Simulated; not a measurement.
System: Al, space group Fm-3m (No. 225).

Structure:
```
CELL_PARAMETERS angstrom
0.00000 2.02481 2.02481
2.02481 0.00000 2.02481
2.02481 2.02481 0.00000
ATOMIC_POSITIONS crystal
Al 0.00000 0.00000 0.00000
```

Computed with an electronic-structure code: plane-wave DFT, no spin polarisation; energies at scaled volumes of the given cell, shape and fractions fixed, counted from the fit's minimum, third-order Birch-Murnaghan fit. Level: RPBE with D4.

k mesh 11×11×11; occupations Fermi–Dirac; smearing width 0.05 eV; potentials built-in PAW; wave cutoff 420 eV; density cutoff 1680 eV.

Predict the energy and pressure against volume. The volume takes the values 15.61, 15.94, 16.27, 16.60, 16.93, 17.27, 17.60 Å³/atom.

A third-order Birch–Murnaghan fit gives V0 = 15.61 Å³/atom, B0 = 91.4 GPa and B′ = 4.4. The energy rises from 0.00 meV/atom at volume 15.61 Å³/atom to 58.42 meV/atom at 17.60 Å³/atom. The pressure falls from −0.01 GPa at volume 15.61 Å³/atom to −8.43 GPa at 17.60 Å³/atom.

```
volume (Å³/atom)  energy (meV/atom)  pressure (GPa)
           15.61               0.00           -0.01
           15.94               1.94           -1.83
           16.27               7.46           -3.47
           16.60              16.20           -4.94
           16.93              27.82           -6.24
           17.27              41.98           -7.40
           17.60              58.42           -8.43
```

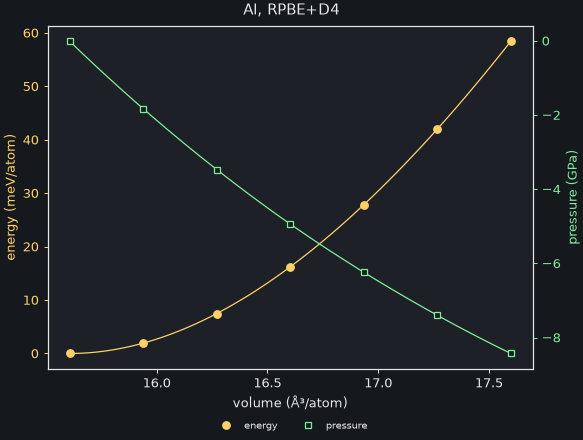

Note: the fit and the printed pressures may not fully agree, or the minimum may lie near the end of the range; the functional was run on potentials made for another functional.

Timing: a run of the RPBE+D4 equation of state behind this took 3.2 s (wall time) on 2 threads of Arm Neoverse V1. The host was shared, and the program was a development build.
